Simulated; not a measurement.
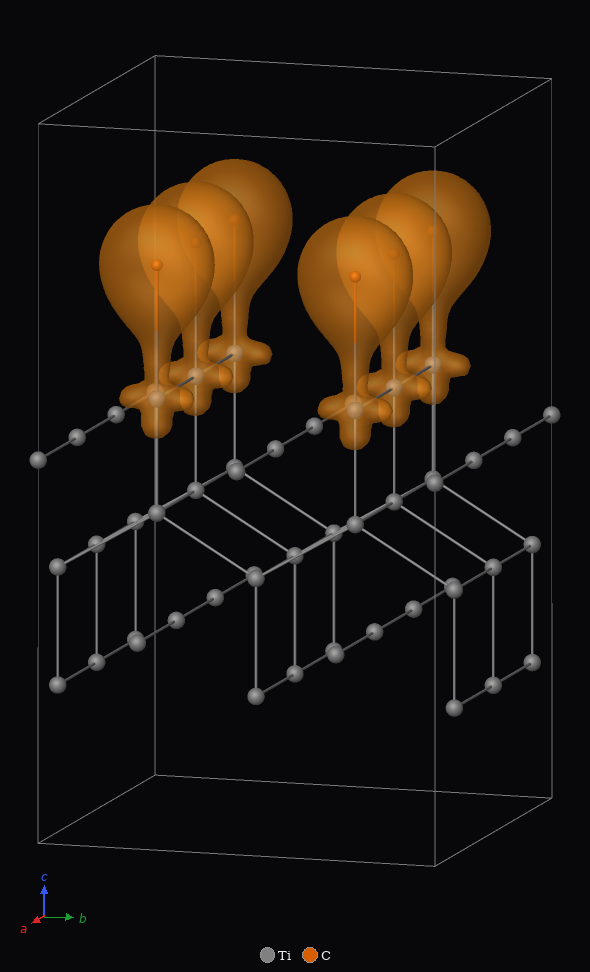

Ti$_{6}$C (slab). Isosurfaces of the magnetisation density (up minus down) at +0.04 (orange) and −0.04 e/Å³ (purple), seen slightly off an axis. Sticks mark near contacts.

A point of a scan over the structure, not its minimum; not relaxed (largest force 1.6 eV/Å); the SCF solution may not be the lowest one; PAW files of the earlier set (soft_1); spin-polarised.

Level of theory: DFT LDA, scalar-relativistic, plane waves, PAW.

In a PAW calculation such maps are meaningful between the atoms, not at the nuclei.

Where is the spin, and how is it ordered?

The largest spin moments sit on C: +1.2 μB in one cell of 7 atoms, with smaller moments on other sites: Ti (up to +0.09 μB): a single local moment. The cell of the calculation (7 atoms) carries 1.6 μB of net spin moment. Only one sign reaches the isovalue.

The LDA single point behind this (7 atoms in its input) took 3.2 min on one thread of Arm Neoverse V2, with a peak memory of 0.7 GiB. The host was shared, so the time is rough. The program was a development build.
